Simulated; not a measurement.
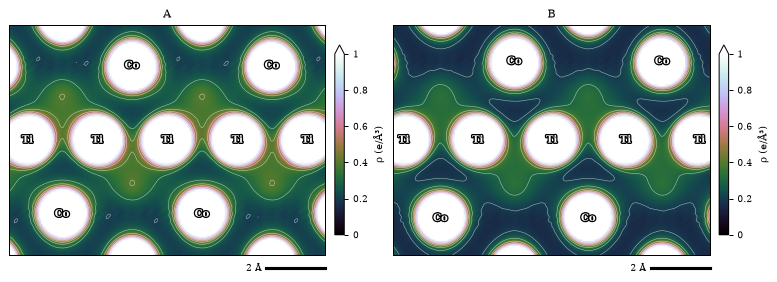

Ti₂Co. The valence charge density (pseudo) of two cells that differ in size, on the (011̄) plane of each (indices in the axes of the calculation cell), at one length scale and on one colour scale; one has 12.7 and the other 15.0 Å³ an atom.

Computed with DFT PBEsol, scalar-relativistic, plane waves, PAW.

In a PAW calculation such maps are meaningful between the atoms, not at the nuclei.

> Which is the denser cell? Describe the effect of the change.

Panel A is the smaller cell, by 15 % in volume. From the larger cell to the smaller, the shortest Ti–Co contact goes from 2.95 to 2.79 Å, and the density at its midpoint from 0.19 to 0.25 e/Å³; Ti–Ti goes from 2.51 to 2.38 Å, and the density at its midpoint from 0.32 to 0.39 e/Å³; the pressure goes from −6 to 16 GPa; the largest moment (Co) goes from 1.2 to 0.5 μB.

Time and hardware: of two timed runs behind this (PBEsol single point; inputs of 6 atoms), the shorter took 66 s of wall time and the longer 86 s, on one thread of Arm Neoverse V1. The hosts were shared with other jobs. The program was a development build.
